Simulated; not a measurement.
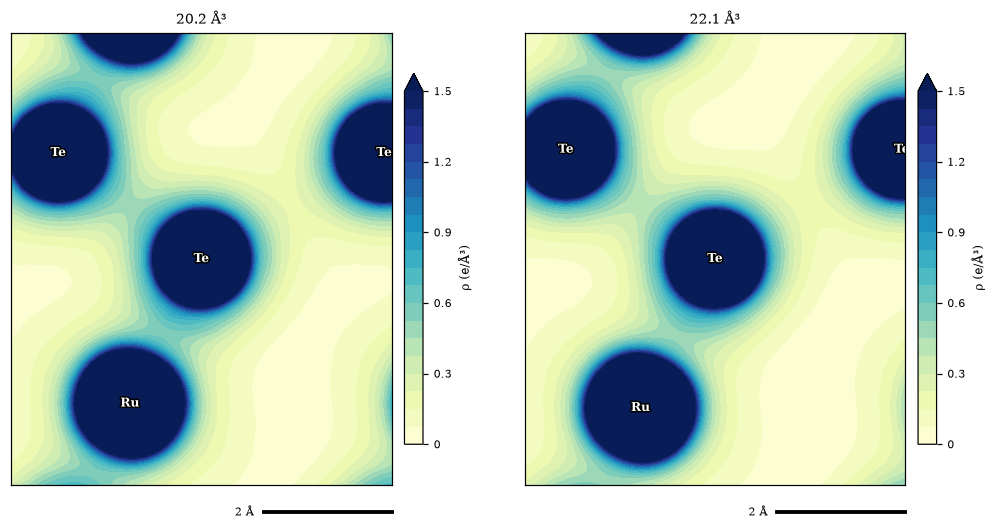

Te2Ru. The valence charge density (pseudo) of cells scaled evenly to different volumes (given per atom above each panel), on the (001) plane of each (indices in the axes of the cell below), at one length scale and on one colour scale.

Computed without spin polarisation.

Level of theory: DFT LDA, scalar-relativistic, plane waves, PAW.

The largest cell:

```xyz
6
Lattice="5.2349 0.0000 0.0000 0.0000 6.3471 0.0000 0.0000 0.0000 3.9924" Properties=species:S:1:pos:R:3 pbc="T T T"
Te    1.1618    2.3214    0.0000
Te    4.0731    4.0257    0.0000
Te    3.7793    0.8522    1.9962
Te    1.4557    5.4949    1.9962
Ru    0.0000    0.0000    0.0000
Ru    2.6175    3.1735    1.9962
```

| volume (Å³/atom) | Te–Ru contact in the plane (Å) | ρ at its midpoint (e/Å³) | pressure (GPa) | gap on the mesh (eV) | 
| --- | --- | --- | --- | --- |
| 20.18 | 2.513 | 0.579 | 14.8 | 0.42 | 
| 21.13 | 2.554 | ? | ? | ? | 
| 22.11 | 2.596 | 0.505 | 0.0 | 0.31 | 

Estimate the missing row, and compare with the calculation.

Over the known rows ln ρ falls by 1.65 per Å of Te–Ru distance (the line through the two), which gives 0.541 e/Å³ at 2.554 Å; the calculation gives 0.539 e/Å³. For the pressure, a straight line in volume between the neighbouring rows gives 7.5 GPa; the calculation gives 6.6, lower because pressure rises ever faster on compression. For the gap on the mesh, a straight line in volume between the neighbouring rows gives 0.37 eV; the calculation gives 0.36.

Wall-clock times with 6 atoms in the input: LDA relaxation (2 runs), 4.9 to 5.1 min each on one thread of Arm Neoverse N1; LDA cell relaxation, 5.3 min on one thread of Arm Neoverse V2. Launch command: `dft run input.yaml --threads 1 --pin off --max-ram 2560MiB --backend cpu --events-out ev --progress --plain --runs-dir out`. The times give a sense of scale, and aren't a controlled comparison. The hosts were shared, and the program was a development build.
